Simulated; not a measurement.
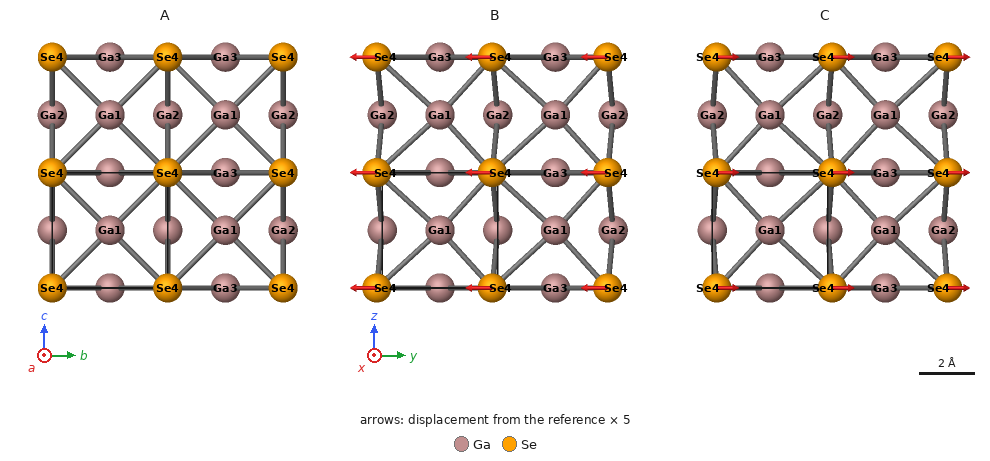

Energy scan for crystalline Ga₃Se (Pm-3m), in which Se4 (one in each cell of 4 atoms) is moved along Cartesian [0 1 0], all else fixed. Style: ball-and-stick. Shown: the cell of the calculation, repeated 1 × 2 × 2 with one cell outlined, along the a axis. Red arrows: displacements from the reference.

Level of theory: DFT PBEsol+D3(BJ), scalar-relativistic, plane waves, PAW. (plane-wave cutoff 420 eV; k-point mesh 12 × 12 × 12; occupations gaussian; smearing width 0.15 eV; no spin polarisation). Energies (free energies at the smearing named) are counted from the relaxed crystal.

Q: Order these geometries by energy, lowest first.

A: Lowest first: A (the displacement 0.00 Å, 0.0 meV/cell), C (the displacement 0.1667 Å, 14.8 meV/cell), B (the displacement −0.20 Å, 21.6 meV/cell). Over the whole scan: of the computed points the lowest is at the displacement 0.00 Å, 0.0 meV/cell. The end points stand at 21.6 meV/cell (−0.20 Å) and 21.6 meV/cell (0.20 Å). A fit over the points gives a curvature at zero of about 1 eV/Å². The well is symmetric. At the highest point the shortest interatomic distance is 2.85 Å, against 2.99 Å in the reference. The distortion takes the space group from Pm-3m to P4mm.

Run times: 7 of the runs behind this (PBEsol+D3(BJ) single point; inputs of 4 atoms) took 6.8 to 35 s of wall time each (median 25 s), on one thread of Intel Xeon Platinum 8488C (Sapphire Rapids). Launch command: `dft run input.yaml --threads 1 --pin off --max-ram 2560MiB --backend cpu --events-out ev --progress --plain --runs-dir out`. The hosts were shared, so the times are rough. The program was a development build.
